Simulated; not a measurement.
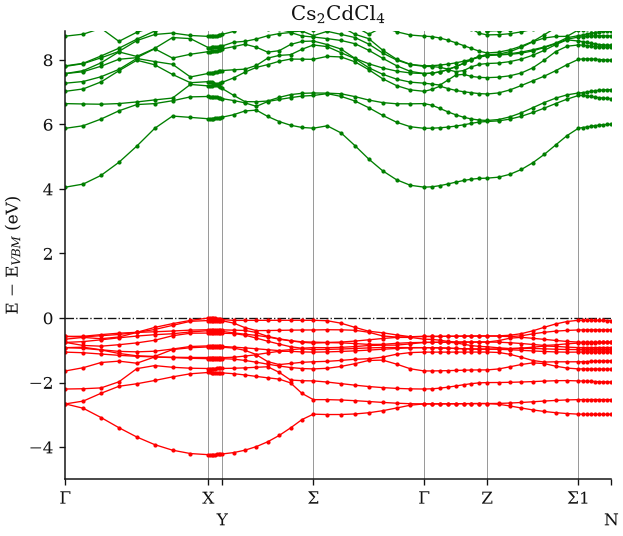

Band structure. Energies are counted from the top of the valence band. The path runs straight from each named point to the next.

**What lattice type does the k path imply?**

A body-centred tetragonal lattice: the path Γ–X–Y–Σ–Γ–Z–Σ1–N runs through the special points of its Brillouin zone.

System: Cs₂CdCl₄, space group I4/mmm, 7 atoms in the primitive cell.

```xyz
7
Lattice="-2.6300 2.6300 8.4400 2.6300 -2.6300 8.4400 2.6300 2.6300 -8.4400" Properties=species:S:1:pos:R:3 pbc="T T T"
Cs    0.0000    0.0000   10.8538
Cs    0.0000    0.0000    6.0262
Cd    0.0000    0.0000    0.0000
Cl    2.6300    0.0000    0.0000
Cl    0.0000    2.6300    0.0000
Cl    0.0000    0.0000   14.3649
Cl    0.0000    0.0000    2.5151
```

Method: r2SCAN, all-electron LAPW, no spin polarisation, no spin-orbit coupling, 7×7×7 k mesh, Fermi-Dirac smearing of 0.05 eV.

**Read off the fundamental gap and say whether it is direct.**

The bands leave a gap. The gap along this path is 4.06 eV and indirect, from the valence-band top at X to the conduction-band bottom at Γ; the smallest direct gap is 4.63 eV, at Γ. At Y the top valence band lies only 0.05 eV lower.

**What are the direct gaps at X, Z and N?**

The direct gaps are 6.18 eV at X, 4.89 eV at Z and 6.08 eV at N.

LDA, GGA and most meta-GGA functionals understate gaps. In reduced coordinates of the cell that was run, X is (−0.5, 0.5, 0), Y is (−0.5, 0.5, −0.049), Σ is (−0.274, 0.274, −0.274), Z is (0.5, 0.5, −0.5), Σ1 is (0.274, 0.726, −0.726) and N is (0, 0.5, −0.5).

The r2SCAN band structure behind this (7 atoms in its input) took 58 s of wall time on 4 threads of Arm Neoverse V2, with a peak memory of 1.3 GiB. Command: `dft run input.yaml --threads 4 --pin off --max-ram 12288MiB --backend cpu --events-out ev --progress --plain --runs-dir out`. The host was shared with other jobs. The program was a development build.
